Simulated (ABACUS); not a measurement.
**ZnO: single-point calculation at one volume of an equation of state (part 2 of 2)**

The same run, continued: ZnO (P6₃mc, 4 atoms in the cell); Kohn-Sham DFT of a periodic cell, SCAN, SG15 ONCV 1.2 PBE, no spin polarisation (ABACUS 3.10.1); cutoff 1319.75 eV, 6×6×3 k-mesh, fermi-dirac of 0.05 eV. The structure derives from an entry of the Crystallography Open Database. It belongs to a series of runs on one base structure; here: volume scaled by 1.02.

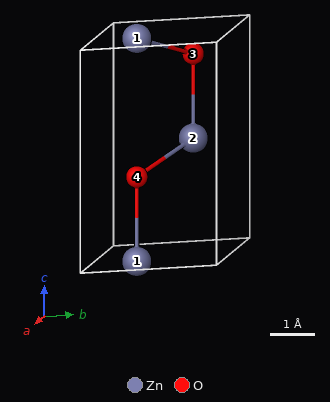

**Figure 1.** The input geometry (ball-and-stick view of the cell of the calculation, seen slightly off an axis; atoms are numbered from 1 in the order of the input).

**What the program printed, continued**
```
----------------------------------------------------------
     Energy           Rydberg                 eV
----------------------------------------------------------
 E_KohnSham     -864.6558758609      -11764.2467208890
 E_Harris       -862.4942428678      -11734.8361951977
 E_Fermi        0.7158840871         9.7401026926
----------------------------------------------------------

 PW ALGORITHM --------------- ION=   1  ELEC=   4--------------------------------

 Density error is 0.0119846955255
                          Error Threshold = 2.78831352821e-05
----------------------------------------------------------
     Energy           Rydberg                 eV
----------------------------------------------------------
 E_KohnSham     -864.6627822786      -11764.3406875221
 E_Harris       -867.0029057446      -11796.1797006840
 E_Fermi        0.7393285329         10.0590807418
----------------------------------------------------------

 PW ALGORITHM --------------- ION=   1  ELEC=   5--------------------------------

 Density error is 0.00149356673206
                          Error Threshold = 2.30474913952e-05
----------------------------------------------------------
     Energy           Rydberg                 eV
----------------------------------------------------------
 E_KohnSham     -864.6634079226      -11764.3491998457
 E_Harris       -865.4177700994      -11774.6128238060
 E_Fermi        0.7309495195         9.9450784153
----------------------------------------------------------

 PW ALGORITHM --------------- ION=   1  ELEC=   6--------------------------------

 Density error is 0.000109147414055
                          Error Threshold = 2.8722437155e-06
----------------------------------------------------------
     Energy           Rydberg                 eV
----------------------------------------------------------
 E_KohnSham     -864.6636007355      -11764.3518231993
 E_Harris       -864.8615462549      -11767.0450101577
 E_Fermi        0.7283689295         9.9099676871
----------------------------------------------------------

 PW ALGORITHM --------------- ION=   1  ELEC=   7--------------------------------

 Density error is 3.05663627962e-05
                          Error Threshold = 2.09898873183e-07
----------------------------------------------------------
     Energy           Rydberg                 eV
----------------------------------------------------------
 E_KohnSham     -864.6636528731      -11764.3525325681
 E_Harris       -864.5472644680      -11762.7689870771
 E_Fermi        0.7266186660         9.8861541306
----------------------------------------------------------

 PW ALGORITHM --------------- ION=   1  ELEC=   8--------------------------------

 Density error is 1.35786486632e-06
                          Error Threshold = 5.87814669157e-08
----------------------------------------------------------
     Energy           Rydberg                 eV
----------------------------------------------------------
 E_KohnSham     -864.6636612444      -11764.3526464653
 E_Harris       -864.6891703272      -11764.6997153419
 E_Fermi        0.7273996604         9.8967801046
----------------------------------------------------------

 PW ALGORITHM --------------- ION=   1  ELEC=   9--------------------------------

 Density error is 1.999641746e-07
                          Error Threshold = 2.61127858908e-09
----------------------------------------------------------
     Energy           Rydberg                 eV
----------------------------------------------------------
 E_KohnSham     -864.6636614506      -11764.3526492713
 E_Harris       -864.6722959524      -11764.4701276952
 E_Fermi        0.7273069723         9.8955190189
----------------------------------------------------------

 PW ALGORITHM --------------- ION=   1  ELEC=  10--------------------------------

 Density error is 3.41704773252e-09
                          Error Threshold = 3.84546489615e-10
----------------------------------------------------------
     Energy           Rydberg                 eV
----------------------------------------------------------
 E_KohnSham     -864.6636615067      -11764.3526500348
 E_KS(sigma->0) -864.6636614949      -11764.3526498733
 E_Harris       -864.6625833778      -11764.3379813386
 E_band         -87.5816415527       -1191.6093653110
 E_one_elec     -579.3360820860      -7882.2717733659
 E_Hartree      306.1063263072       4164.7902316251
 E_xc           -87.3461974693       -1188.4059842155
 E_Ewald        -504.0877082348      -6858.4651237555
 E_entropy(-TS) -0.0000000237        -0.0000003230
 E_descf        0.0000000000         0.0000000000
 E_exx          0.0000000000         0.0000000000
 E_Fermi        0.7272514085         9.8947630340
----------------------------------------------------------

 charge density convergence is achieved
 final etot is -11764.35265 eV
 EFERMI = 9.894763034 eV

 STATE ENERGY(eV) AND OCCUPATIONS    NSPIN == 1
 1/4 kpoint (Cartesian) = 0.0000 0.0000 0.0000 (5323 pws)
       1       -117.788      0.0185185
       2       -117.788      0.0185185
       3       -71.0711      0.0185185
       4       -71.0683      0.0185185
       5       -71.0593      0.0185185
       6       -71.0593      0.0185185
       7       -71.0588      0.0185185
       8       -71.0588      0.0185185
       9       -9.76373      0.0185185
      10       -9.12560      0.0185185
      11        3.43704      0.0185185
      12        3.43704      0.0185185
      13        3.47746      0.0185185
      14        3.63560      0.0185185
      15        3.63560      0.0185185
      16        3.84306      0.0185185
      17        4.50777      0.0185185
      18        4.50777      0.0185185
      19        4.70164      0.0185185
      20        4.70164      0.0185185
      21        5.01726      0.0185185
      22        8.49635      0.0185185
      23        8.49635      0.0185185
      24        9.21501      0.0185185
      25        9.28811      0.0185184
      26        9.28811      0.0185184
      27        10.4555    2.49286e-07
      28        15.0860    1.50279e-47
      29        18.1274    5.75224e-74
      30        22.9741        0.00000
      31        22.9741        0.00000
      32        24.2970        0.00000

 2/4 kpoint (Cartesian) = -0.050956 0.029419 0.0000 (5307 pws)
       1       -117.788       0.111111
       2       -117.788       0.111111
       3       -71.0709       0.111111
       4       -71.0684       0.111111
       5       -71.0598       0.111111
       6       -71.0595       0.111111
       7       -71.0593       0.111111
       8       -71.0589       0.111111
       9       -9.63527       0.111111
      10       -9.07198       0.111111
      11        3.33481       0.111111
      12        3.51500       0.111111
      13        3.54645       0.111111
      14        3.64684       0.111111
      15        3.75500       0.111111
      16        4.01074       0.111111
      17        4.45776       0.111111
      18        4.50859       0.111111
      19        4.71234       0.111111
      20        4.87563       0.111111
      21        4.99097       0.111111
      22        7.58726       0.111111
      23        8.15147       0.111111
      24        8.18278       0.111111
      25        9.02890       0.111111
      26        9.10375       0.111111
      27        11.9313    2.27214e-19
      28        16.1192    9.58038e-56
      29        18.0917    7.04195e-73
      30        20.7815        0.00000
      31        22.6524        0.00000
      32        23.2445        0.00000

 3/4 kpoint (Cartesian) = -0.10191 0.058838 0.0000 (5273 pws)
       1       -117.788       0.111111
       2       -117.788       0.111111
       3       -71.0704       0.111111
       4       -71.0688       0.111111
       5       -71.0606       0.111111
       6       -71.0603       0.111111
       7       -71.0598       0.111111
       8       -71.0591       0.111111
       9       -9.34828       0.111111
      10       -8.98371       0.111111
      11        3.24752       0.111111
      12        3.56481       0.111111
      13        3.63945       0.111111
      14        3.87097       0.111111
      15        4.04158       0.111111
      16        4.21998       0.111111
      17        4.46511       0.111111
      18        4.58204       0.111111
      19        4.73096       0.111111
      20        4.95688       0.111111
      21        5.34789       0.111111
      22        6.09296       0.111111
      23        6.98802       0.111111
      24        7.44809       0.111111
      25        8.48273       0.111111
      26        8.70271       0.111111
      27        14.0225    1.55957e-37
      28        17.4320    3.78722e-67
      29        17.8177    1.68887e-70
      30        18.7407    1.62602e-78
      31        21.0989        0.00000
      32        22.3651        0.00000

 4/4 kpoint (Cartesian) = 0.15287 0.26477 0.0000 (5290 pws)
       1       -117.788      0.0555556
       2       -117.788      0.0555556
       3       -71.0700      0.0555556
       4       -71.0691      0.0555556
       5       -71.0611      0.0555556
       6       -71.0607      0.0555556
       7       -71.0599      0.0555556
       8       -71.0592      0.0555556
       9       -9.16755      0.0555556
      10       -8.97088      0.0555556
      11        3.29539      0.0555556
      12        3.62117      0.0555556
      13        3.67971      0.0555556
      14        4.08476      0.0555556
      15        4.13213      0.0555556
      16        4.21553      0.0555556
      17        4.56707      0.0555556
      18        4.67233      0.0555556
      19        4.74494      0.0555556
      20        4.83394      0.0555556
      21        5.40942      0.0555556
      22        5.79801      0.0555556
      23        6.48144      0.0555556
      24        7.06300      0.0555556
      25        8.01415      0.0555556
      26        8.48563      0.0555556
      27        15.6322    8.13524e-52
      28        16.6482    1.21762e-60
      29        17.4396    1.62630e-67
      30        18.5025    9.51909e-77
      31        20.6629        0.00000
      32        22.3487        0.00000

------------------------------------------------------------------------------------------
 TOTAL-FORCE (eV/Angstrom)
------------------------------------------------------------------------------------------
                       Zn1         0.0000000000         0.0000000000        -0.0797568282
                       Zn2         0.0000000000         0.0000000000        -0.0797568282
                        O1         0.0000000000         0.0000000000         0.0797568282
                        O2         0.0000000000         0.0000000000         0.0797568282
------------------------------------------------------------------------------------------

----------------------------------------------------------------
 TOTAL-STRESS (KBAR)
----------------------------------------------------------------
       -45.6712559611         0.0000000000         0.0000000000
         0.0000000000       -45.6712559637         0.0000000000
         0.0000000000         0.0000000000       -30.1913397906
----------------------------------------------------------------
 TOTAL-PRESSURE: -40.511284 KBAR

 --------------------------------------------
 !FINAL_ETOT_IS -11764.3526500348216359 eV
 --------------------------------------------
```

This output came from the following input.

**The input**
```
INPUT_PARAMETERS
suffix              ZnO
calculation         scf
basis_type          pw
pseudo_dir          ./
symmetry            1
dft_functional      scan
ecutwfc             97
pseudo_rcut         10
nspin               1
nbands              32
ks_solver           dav
smearing_method     fd
smearing_sigma      0.00367493
scf_thr             1e-08
scf_nmax            100
mixing_type         broyden
mixing_beta         0.7
cal_force           1
cal_stress          1
mixing_tau          1
kpar                4
```

**File STRU**
```
ATOMIC_SPECIES
Zn 65.3800 Zn_ONCV_PBE-1.2.upf
O 15.9990 O_ONCV_PBE-1.2.upf

LATTICE_CONSTANT
1.8897261246

LATTICE_VECTORS
3.2708272232 0.0000000000 0.0000000000
-1.6354136116 2.8326194666 0.0000000000
0.0000000000 0.0000000000 5.2401848988

ATOMIC_POSITIONS
Cartesian

Zn
0.0
2
1.6354136118 0.9442064888 0.0000000000 1 1 1
-0.0000000002 1.8884129778 2.6200924494 1 1 1

O
0.0
2
-0.0000000002 1.8884129778 4.6061749279 1 1 1
1.6354136118 0.9442064888 1.9860824785 1 1 1
```

**File KPT**
```
K_POINTS
0
Gamma
6 6 3 0 0 0
```

Launch command:
```bash
OMP_NUM_THREADS=1 mpirun -np 4 abacus > log
```

**Summary**

| quantity | value |
| --- | --- |
| outcome | converged |
| space group (tolerance 0.01 Å) | P6₃mc (186) |
| electrons treated | 52 |
| free energy | −11764.3527 eV |
| Fermi energy | 9.895 eV |
| gap on the k-point mesh | 1.17 eV |
| pressure | −4.05 GPa |
| largest force (length of the vector) | 0.080 eV/Å |
| hardware | 4 threads of AMD EPYC (Zen 3), 16 GiB of memory available, shared host |
